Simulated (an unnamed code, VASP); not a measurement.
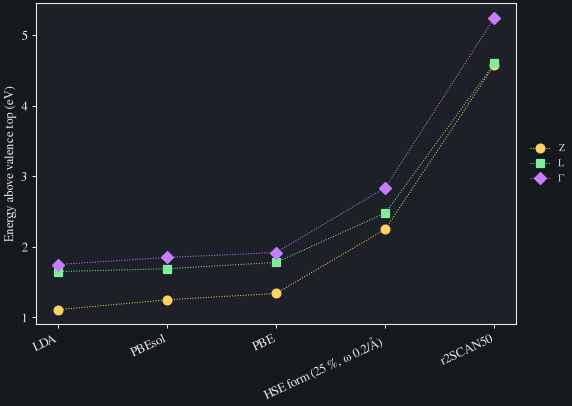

Lowest conduction level at each named k point, counted from the valence-band top at Z, by several methods on one cell of GaSe, space group R3m, 4 atoms in the primitive cell; a = 3.774 Å, c = 26.114 Å (hexagonal axes). All runs are without spin-orbit coupling and carry no moments. In reduced coordinates of the cell that was run, Z is (0.5, 0.5, 0.5) and L is (0.5, 0, 0).

| method | program | Z (eV) | L (eV) | Γ (eV) |
| --- | --- | --- | --- | --- |
| LDA | unnamed code | 1.11 | 1.65 | 1.75 |
| PBEsol | unnamed code | 1.25 | 1.69 | 1.85 |
| PBE | unnamed code | 1.34 | 1.78 | 1.92 |
| HSE form (25 %, ω 0.2/Å) | unnamed code | 2.25 | 2.48 | 2.84 |
| r2SCAN50 | unnamed code | 4.58 | 4.60 | 5.25 |

**What does G0W0@LDA give? It was run as: LDA, VASP PAW LDA potentials, release 64 (Se_GW, Ga_d_GW), 4×4×4 k mesh, 500 eV cutoff, Gaussian smearing of 0.01 eV (VASP 6.6.1), G0W0 with GW iterations 1, cutoff of the response function 120 eV, frequency points 50 and empty bands 320.**

It starts from LDA, whose row gives 1.11 eV at Z in another program. G0W0@LDA gives 2.26 eV at Z, 2.53 eV at L and 2.92 eV at Γ, which is +1.15 eV from LDA at Z.

**How do the methods rank at Z?**

From low to high: LDA 1.11, PBEsol 1.25, PBE 1.34, HSE form (25 %, ω 0.2/Å) 2.25, G0W0@LDA 2.26, r2SCAN50 4.58 eV. Too close to rank are HSE form (25 %, ω 0.2/Å) against G0W0@LDA (different programs, potentials and cutoffs).

Settings. LDA: unnamed-code PAW, 8×8×8 k mesh, 420 eV cutoff, Fermi-Dirac smearing of 0.05 eV (unnamed code). PBEsol: unnamed-code PAW, 8×8×8 k mesh, 420 eV cutoff, Gaussian smearing of 0.1 eV (unnamed code). PBE: unnamed-code PAW, 8×8×8 k mesh, 420 eV cutoff, Fermi-Dirac smearing of 0.05 eV (unnamed code). HSE form (25 %, ω 0.2/Å): unnamed-code PAW, 4×4×4 k mesh, 420 eV cutoff, Fermi-Dirac smearing of 0.05 eV (unnamed code). r2SCAN50: unnamed-code PAW, 4×4×4 k mesh, 500 eV cutoff, Fermi-Dirac smearing of 0.05 eV (unnamed code).

These are six of the 23 methods that were run on this cell. The runs come from different programs and meshes, which adds differences of its own. Spin-orbit coupling is left out, which matters for Se. Most measured crystals of this composition in the Crystallography Open Database have another space group (No. 187). LDA, PBEsol, HSE form (25 %, ω 0.2/Å) and r2SCAN50: the PAW data sets were made with another functional. LDA, GGA and most meta-GGA functionals understate gaps. HSE form (25 %, ω 0.2/Å) and r2SCAN50: the k mesh is coarse, so the values aren't converged, least of all with exact exchange. G0W0@LDA: the k mesh is coarse, so the values aren't converged. G0W0@LDA: bands, screening cutoff and mesh are small and nothing is extrapolated, so the quasiparticle values aren't converged. The GW values are at finite bands, cutoffs and mesh, short of the basis limit.

Wall times: PBEsol single point in the unnamed code, 9.2 s on 2 threads; PBE single point in the unnamed code, 11 s on 2 threads; LDA band structure in the unnamed code, 57 s on one thread; r2SCAN50 band structure in the unnamed code, 1.7 min on one NVIDIA H100 GPU, with 2 threads. The hosts were shared with other jobs. The unnamed code was a development build.
